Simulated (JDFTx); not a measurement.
**Band-structure run, with input and output: WS2**

WS2 (6 atoms in the cell), computed with Kohn-Sham DFT of a periodic cell, PBEsol, PseudoDojo-SR-PBEsol-0.4.1-standard, no spin polarisation (JDFTx 1.7.0 (patched build)).

The structure derives from an entry of the Crystallography Open Database.

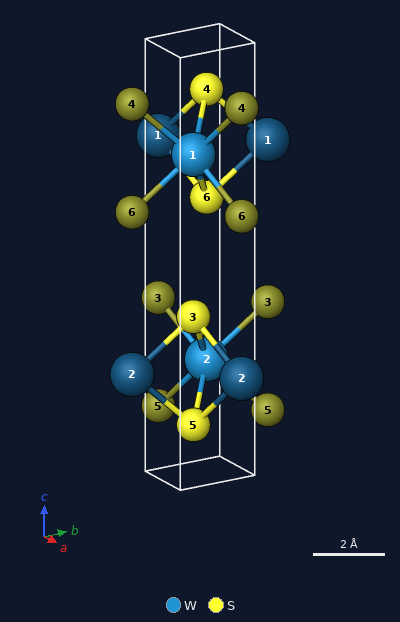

Fig. 1: The input geometry (ball-and-stick view of the cell of the calculation, seen slightly off an axis; neighbours outside the cell are drawn fainter; atoms are numbered from 1 in the order of the input). An atom can appear more than once, as a periodic image.

## Key numbers

```csv
quantity,value
outcome,converged
space group (tolerance 0.01 Å),P6₃/mmc (194)
electrons treated,52
gap on the band path,1.01 eV
hardware,"1 thread of Arm Neoverse V2, 24 GiB of memory available, shared host"
wall time,3.2 min
peak memory,0.34 GiB
```

Points of doubt noted for this run: coarse mesh. Spin–orbit coupling is left out, which matters for W. The k-point mesh is coarse for a cell of this size, so the results may not be converged.

## Input file
```
lattice \
    6.0093290763    -3.0046645382     0.0000000000 \
    0.0000000000     5.2042316397     0.0000000000 \
    0.0000000000     0.0000000000    23.6215765578
coords-type Cartesian
ion W      3.0046645385     1.7347438797    17.7161824184 1
ion W     -0.0000000003     3.4694877600     5.9053941395 1
ion S      3.0046645385     1.7347438797     8.8580912092 1
ion S     -0.0000000003     3.4694877600    20.6688794881 1
ion S      3.0046645385     1.7347438797     2.9526970697 1
ion S     -0.0000000003     3.4694877600    14.7634853486 1

ion-species pseudo/W.upf
ion-species pseudo/S.upf
elec-cutoff 37 296
elec-ex-corr gga-PBEsol
elec-smearing Fermi 0.0018374661
elec-n-bands 34
electronic-minimize nIterations 30 energyDiffThreshold 1e-06
davidson-band-ratio 1.3
forces-output-coords Cartesian
include path.kpoints
symmetries none
fix-electron-density run.$VAR

dump-name bands.$VAR
dump End Ecomponents EigStats BandEigs Kpoints Forces
```

## File path.kpoints
```
kpoint +0.0000000000 +0.0000000000 +0.0000000000 0.020000000000
kpoint +0.0714285714 +0.0000000000 +0.0000000000 0.020000000000
kpoint +0.1428571429 +0.0000000000 +0.0000000000 0.020000000000
kpoint +0.2142857143 +0.0000000000 +0.0000000000 0.020000000000
kpoint +0.2857142857 +0.0000000000 +0.0000000000 0.020000000000
kpoint +0.3571428571 +0.0000000000 +0.0000000000 0.020000000000
kpoint +0.4285714286 +0.0000000000 +0.0000000000 0.020000000000
kpoint +0.5000000000 +0.0000000000 +0.0000000000 0.020000000000
kpoint +0.4583333333 +0.0833333333 +0.0000000000 0.020000000000
kpoint +0.4166666667 +0.1666666667 +0.0000000000 0.020000000000
kpoint +0.3750000000 +0.2500000000 +0.0000000000 0.020000000000
kpoint +0.3333333333 +0.3333333333 +0.0000000000 0.020000000000
kpoint +0.2962962963 +0.2962962963 +0.0000000000 0.020000000000
kpoint +0.2592592593 +0.2592592593 +0.0000000000 0.020000000000
kpoint +0.2222222222 +0.2222222222 +0.0000000000 0.020000000000
kpoint +0.1851851852 +0.1851851852 +0.0000000000 0.020000000000
kpoint +0.1481481481 +0.1481481481 +0.0000000000 0.020000000000
kpoint +0.1111111111 +0.1111111111 +0.0000000000 0.020000000000
kpoint +0.0740740741 +0.0740740741 +0.0000000000 0.020000000000
kpoint +0.0370370370 +0.0370370370 +0.0000000000 0.020000000000
kpoint +0.0000000000 +0.0000000000 +0.0000000000 0.020000000000
kpoint +0.0000000000 +0.0000000000 +0.5000000000 0.020000000000
kpoint +0.0625000000 +0.0000000000 +0.5000000000 0.020000000000
kpoint +0.1250000000 +0.0000000000 +0.5000000000 0.020000000000
kpoint +0.1875000000 +0.0000000000 +0.5000000000 0.020000000000
kpoint +0.2500000000 +0.0000000000 +0.5000000000 0.020000000000
kpoint +0.3125000000 +0.0000000000 +0.5000000000 0.020000000000
kpoint +0.3750000000 +0.0000000000 +0.5000000000 0.020000000000
kpoint +0.4375000000 +0.0000000000 +0.5000000000 0.020000000000
kpoint +0.5000000000 +0.0000000000 +0.5000000000 0.020000000000
kpoint +0.4666666667 +0.0666666667 +0.5000000000 0.020000000000
kpoint +0.4333333333 +0.1333333333 +0.5000000000 0.020000000000
kpoint +0.4000000000 +0.2000000000 +0.5000000000 0.020000000000
kpoint +0.3666666667 +0.2666666667 +0.5000000000 0.020000000000
kpoint +0.3333333333 +0.3333333333 +0.5000000000 0.020000000000
kpoint +0.3030303030 +0.3030303030 +0.5000000000 0.020000000000
kpoint +0.2727272727 +0.2727272727 +0.5000000000 0.020000000000
kpoint +0.2424242424 +0.2424242424 +0.5000000000 0.020000000000
kpoint +0.2121212121 +0.2121212121 +0.5000000000 0.020000000000
kpoint +0.1818181818 +0.1818181818 +0.5000000000 0.020000000000
kpoint +0.1515151515 +0.1515151515 +0.5000000000 0.020000000000
kpoint +0.1212121212 +0.1212121212 +0.5000000000 0.020000000000
kpoint +0.0909090909 +0.0909090909 +0.5000000000 0.020000000000
kpoint +0.0606060606 +0.0606060606 +0.5000000000 0.020000000000
kpoint +0.0303030303 +0.0303030303 +0.5000000000 0.020000000000
kpoint +0.0000000000 +0.0000000000 +0.5000000000 0.020000000000
kpoint +0.5000000000 +0.0000000000 +0.5000000000 0.020000000000
kpoint +0.5000000000 +0.0000000000 +0.0000000000 0.020000000000
kpoint +0.3333333333 +0.3333333333 +0.0000000000 0.020000000000
kpoint +0.3333333333 +0.3333333333 +0.5000000000 0.020000000000
```

Launched with:
```bash
jdftx -c 1 -i bands.in -o bands.out
```

## Log
```
*************** JDFTx 1.7.0 (patched build) ***************

Input parsed successfully to the following command list (including defaults):
[... the input with its defaults ...]

---------- Initializing the Grid ----------
R =
[      6.00933     -3.00466            0  ]
[            0      5.20423            0  ]
[            0            0      23.6216  ]
unit cell volume = 738.74
G =
[    1.04557   0.603661         -0  ]
[          0    1.20732          0  ]
[          0         -0   0.265993  ]
Minimum fftbox size, Smin = [  48  48  184  ]
Chosen fftbox size, S = [  48  48  192  ]

---------- Initializing tighter grid for wavefunction operations ----------
R =
[      6.00933     -3.00466            0  ]
[            0      5.20423            0  ]
[            0            0      23.6216  ]
unit cell volume = 738.74
G =
[    1.04557   0.603661         -0  ]
[          0    1.20732          0  ]
[          0         -0   0.265993  ]
Minimum fftbox size, Smin = [  36  36  132  ]
Chosen fftbox size, S = [  36  36  140  ]

---------- Exchange Correlation functional ----------
Initalized PBEsol GGA exchange.
Initalized PBEsol GGA correlation.

---------- Setting up pseudopotentials ----------
Width of ionic core gaussian charges (only for fluid interactions / plotting) set to 0

Reading pseudopotential file 'pseudo/W.upf':
  'W' pseudopotential, 'PBESOL' functional
  Generated using ONCVPSP code by D. R. Hamann
  14 valence electrons, 4 orbitals, 8 projectors, 1001 radial grid points, with lMax = 3
    5S    l: 0   occupation:  2.0   eigenvalue: -2.907164
    5P    l: 1   occupation:  6.0   eigenvalue: -1.588366
    5D    l: 2   occupation:  4.0   eigenvalue: -0.165815
    6S    l: 0   occupation:  2.0   eigenvalue: -0.211168
  Core radius for overlap checks: 2.00 bohrs.

Reading pseudopotential file 'pseudo/S.upf':
  'S' pseudopotential, 'PBESOL' functional
  Generated using ONCVPSP code by D. R. Hamann
  6 valence electrons, 2 orbitals, 6 projectors, 1001 radial grid points, with lMax = 2
    3S    l: 0   occupation:  2.0   eigenvalue: -0.631879
    3P    l: 1   occupation:  4.0   eigenvalue: -0.256451
  Core radius for overlap checks: 1.58 bohrs.

Initialized 2 species with 6 total atoms.

Folded 50 k-points by 1x1x1 to 50 k-points.

---------- Setting up k-points, bands, fillings ----------
No reducable k-points.
Computing the number of bands and number of electrons
Calculating initial fillings.
nElectrons:  52.000000   nBands: 34   nStates: 50

----- Setting up reduced wavefunction bases (one per k-point) -----
average nbasis = 7946.400 , ideal nbasis = 7941.235

---------- Setting up ewald sum ----------
Optimum gaussian width for ewald sums = 2.675359 bohr.
Real space sum over 1183 unit cells with max indices [  6  6  3  ]
Reciprocal space sum over 3751 terms with max indices [  5  5  15  ]

---------- Allocating electronic variables ----------
Reading n from file 'run.n' ... done
Initializing wave functions:  linear combination of atomic orbitals

----------- Band structure minimization -------------
Minimization will be done independently for each quantum number.

---- Minimization of quantum number:     0  [ +0.0000000 +0.0000000 +0.0000000 ]  0.040000000 ----
BandDavidson: Iter:   0  Eband: -0.114720438692901
BandDavidson: Iter:   1  Eband: -0.123440969139310  dEband: -8.720530e-03
BandDavidson: Iter:   2  Eband: -0.124983778510761  dEband: -1.542809e-03
BandDavidson: Iter:   3  Eband: -0.125374289686628  dEband: -3.905112e-04
[... 817 lines of inner loops ...]
BandDavidson: Iter:  11  Eband: -0.132961547299503  dEband: -1.935706e-06
BandDavidson: Iter:  12  Eband: -0.132962537564407  dEband: -9.902649e-07
BandDavidson: Converged (dEband<1.000000e-06)
	FillingsUpdate:  mu: +0.429145058  nElectrons: 52.000000

Dumping 'bands.eigStats' ...
	eMin: -2.331575 at state 20 ( [ +0.000000 +0.000000 +0.000000 ] spin 0 )
	HOMO: +0.410362 at state 20 ( [ +0.000000 +0.000000 +0.000000 ] spin 0 )
	mu  : +0.429145
	LUMO: +0.447618 at state 15 ( [ +0.185185 +0.185185 +0.000000 ] spin 0 )
	eMax: +0.593368 at state 12 ( [ +0.296296 +0.296296 +0.000000 ] spin 0 )
	HOMO-LUMO gap: +0.037256
	Optical gap  : +0.063553 at state 11 ( [ +0.333333 +0.333333 +0.000000 ] spin 0 )
Done!
```
